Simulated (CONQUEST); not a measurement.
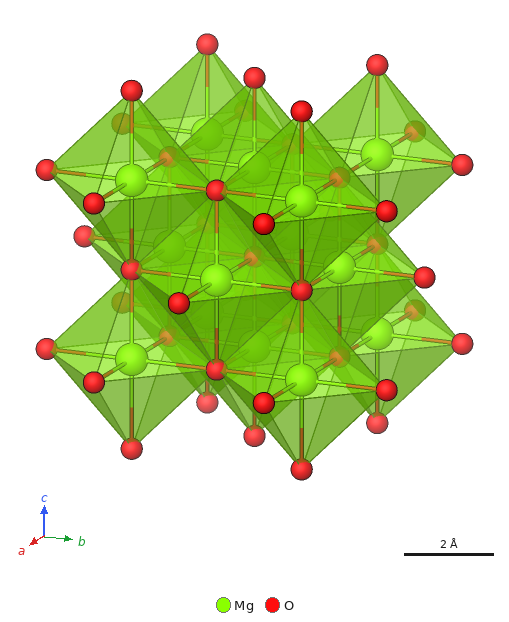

Fig. 1: The structure (polyhedral view of the cell 2 times as large as that of the calculation, set on its symmetry axes, seen slightly off an axis; polyhedra are completed across the faces of the cell). An atom can appear more than once, as a periodic image.

Single-point calculation at one volume of an equation of state of MgO

The run: single-point calculation at one volume of an equation of state of MgO (Fm-3m, 4 atoms in the cell). Method and program: Kohn-Sham DFT of a periodic cell, PBEsol, PseudoDojo NC PBEsol, no spin polarisation (CONQUEST 1.3).

The structure derives from a Materials Project entry. It belongs to a series of runs on one base structure; here: volume scaled by 1.02.

The program's output
```
Simulation cell dimensions:     5.6413 a0 x     5.6413 a0 x     7.9780 a0

      Atomic coordinates (a0)
         Atom         X         Y         Z  Species
            1    0.0000    0.0000    0.0000        1
            2    2.8207    2.8207    3.9890        1
            3    0.0000    0.0000    3.9890        2
            4    2.8207    2.8207    0.0000        2

         Monkhorst-Pack mesh:   9 x   9 x   6 gamma-centred
        This calculation includes non-local pseudopotentials,
         with a maximum core radius of      9.03060065

    Job title: MgO
    Job to be run: static calculation

    Ground state search:
      Support functions represented with PAO basis
      1:1 PAO to SF mapping
      Non-spin-polarised electrons
      Solving for the K matrix using diagonalisation
      Using Fermi-Dirac smearing

    Integration grid size:     32 x   32 x   48

    Integration grid spacing:  0.176 a0 x 0.176 a0 x 0.166 a0

    Number of species:  2
    --------------------------------------------------------
    |   #  mass (au)  Charge (e)  SF Rad (a0)  NSF  Label  |
    --------------------------------------------------------
    |   1     24.310      10.000        9.343    9  Mg     |
    |   2     16.000       6.000        5.112   13  O      |
    --------------------------------------------------------
          SCF tolerance:                 0.00000100
          SCF iterations:               100

    LibXC version:  6. 2. 2
    Using the GGA functional Perdew, Burke & Ernzerhof SOL
    Using the GGA functional Perdew, Burke & Ernzerhof SOL

           radial cut-off to be used is taken to be max PAO cut-off radius for this species:    9.030601

           greatest ang. mom. for making density from PAOs:  1

           radial cut-off to be used is taken to be max PAO cut-off radius for this species:    4.856058

           greatest ang. mom. for making density from PAOs:  2
    Minimum blocs/proc is      768. Maximum blocs/proc is      768
    set_atom_dens: In set_atomic_density, electrons :      32.000000000000
 matrix_size & matrix_size_padH =           44          44

    Screened ion int: energy:    -115.282036914754 Ha

    new_SC_potl: Starting.  Tolerance:  0.10000E-05

    PulayMixSC: Starting Pulay mixing, A_up =  0.500 A_dn =  0.500
    PulayMixSC: Spin non-polarised calculation.
          Harris-Foulkes Energy            :      -151.872011540387803 Ha
          (TS=0 as O(N) or entropic contribution is negligible)
          DFT Total Energy                 :      -151.640562487443646 Ha
          Total number of electrons        :        32.000000000000341
    PulayMixSC: Pulay iteration     1 residual:              0.73546E-02
          Harris-Foulkes Energy            :      -151.791206798690951 Ha
          (TS=0 as O(N) or entropic contribution is negligible)
          DFT Total Energy                 :      -151.761361541460275 Ha
          Total number of electrons        :        31.999991839871033
    PulayMixSC: Pulay iteration     2 residual:              0.40951E-02
          Harris-Foulkes Energy            :      -151.780152999899769 Ha
          (TS=0 as O(N) or entropic contribution is negligible)
          DFT Total Energy                 :      -151.779264527898192 Ha
          Total number of electrons        :        31.999984039727181
    PulayMixSC: Pulay iteration     3 residual:              0.12941E-02
          Harris-Foulkes Energy            :      -151.779464432692436 Ha
          (TS=0 as O(N) or entropic contribution is negligible)
          DFT Total Energy                 :      -151.779449322597117 Ha
          Total number of electrons        :        31.999972424867480
    PulayMixSC: Pulay iteration     4 residual:              0.81713E-04
          Harris-Foulkes Energy            :      -151.779454802334726 Ha
          (TS=0 as O(N) or entropic contribution is negligible)
          DFT Total Energy                 :      -151.779453066600354 Ha
          Total number of electrons        :        31.999972744137274
    PulayMixSC: Pulay iteration     5 residual:              0.24270E-04
          Harris-Foulkes Energy            :      -151.779454067415429 Ha
          (TS=0 as O(N) or entropic contribution is negligible)
          DFT Total Energy                 :      -151.779454067303334 Ha
          Total number of electrons        :        31.999972523611721
    PulayMixSC: Pulay iteration     6 residual:              0.39015E-06
    PulayMixSC: Reached SCF tolerance of  0.39015E-06 after      6 iterations
      | Number of electrons      =        31.999973
      |* band energy as 2Tr[K.H] =       -42.374174660154402 Ha
      |  screened ion-ion energy =      -115.282036914753704 Ha
      |  Ha correction           =        -0.016445649887732 Ha
      |  XC correction           =         5.893203597067853 Ha
      |* Harris-Foulkes energy   =      -151.779454067415429 Ha
      |* DFT total energy        =      -151.779454067303334 Ha
      |  estimated accuracy      =        -0.000000000112095 Ha

    force: Forces on atoms (Ha/a0)
    force:  Atom   X              Y              Z
    force:     1  -0.0000000000   0.0000000000   0.0000000000
    force:     2  -0.0000000000  -0.0000000000  -0.0000000000
    force:     3   0.0000000000   0.0000000000  -0.0000000000
    force:     4  -0.0000000000  -0.0000000000  -0.0000000000

    force: Maximum force :        0.00000000(Ha/a0) on atom         1 in z direction
    force: Force Residual:        0.00000000 Ha/a0
    force: Total stress:         -3.02710067     0.00000000     0.00000000 GPa
                             0.00000000    -3.02710067     0.00000000
                             0.00000000     0.00000000    -2.34681631
    force: Average pressure:      2.80033922 GPa

    force: Finished force
    get_E_and_F: Change in energy during last step of electronic optimisation:  0.73492E-06

    BIBLIOGRAPHY: Please consider citing the following references in the conquest.bib file

    CONQUEST:         Bowler2002pt, Miyazaki2004, Nakata2020
    Basis:            Bowler2019
    DM:               Bowler:2006xr
    Pseudopotentials: Hamann2013, Bowler2019
    XC references from LibXC:
```

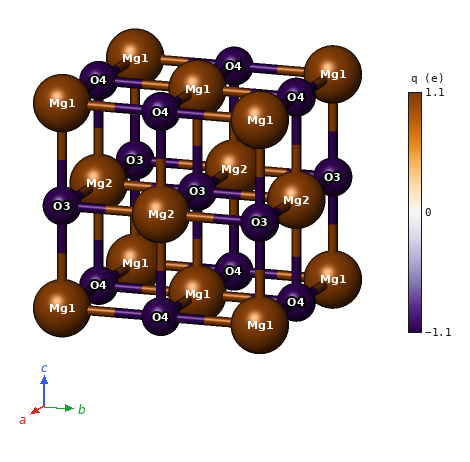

Fig. 2: Mulliken charges, as the colour of each atom (ball-and-stick view of the cell 2 times as large as that of the calculation, set on its symmetry axes, seen slightly off an axis; atoms are numbered from 1 in the order of the input; Mulliken charges depend strongly on the basis). By element: Mg +1.07 and O −1.07 e.

This output came from the following input.

Input file
```
IO.Title MgO
IO.Coordinates coords.dat
IO.FractionalAtomicCoords T
IO.Iprint 2
IO.Iprint_init 1
General.NumberOfSpecies 2
General.PseudopotentialType hamann
AtomMove.TypeOfRun static
AtomMove.FullStress T
Grid.PointsAlongX 32
Grid.PointsAlongY 32
Grid.PointsAlongZ 48
DM.SolutionMethod diagon
Diag.MPMesh T
Diag.GammaCentred T
Diag.MPMeshX 9
Diag.MPMeshY 9
Diag.MPMeshZ 6
Diag.kT 0.00183747
minE.SCTolerance 1e-6
SC.MaxIters 100
IO.AtomChargeOutput T
%block ChemicalSpeciesLabel
1 24.310 Mg
2 16.000 O
%endblock
```

Command:
```bash
OMP_NUM_THREADS=1 Conquest
```

Key numbers

| quantity | value |
| --- | --- |
| outcome | converged |
| space group (tolerance 0.01 Å) | Fm-3m (225) |
| electrons treated | 32 |
| free energy | −4130.1293 eV |
| gap on the k-point mesh | 4.47 eV |
| pressure | 2.80 GPa |
| largest force (length of the vector) | under 0.001 eV/Å |
| hardware | 1 thread of AMD EPYC (Zen 5), 32 GiB of memory available, shared host |
| wall time | 87 s |
| peak memory | 0.62 GiB |
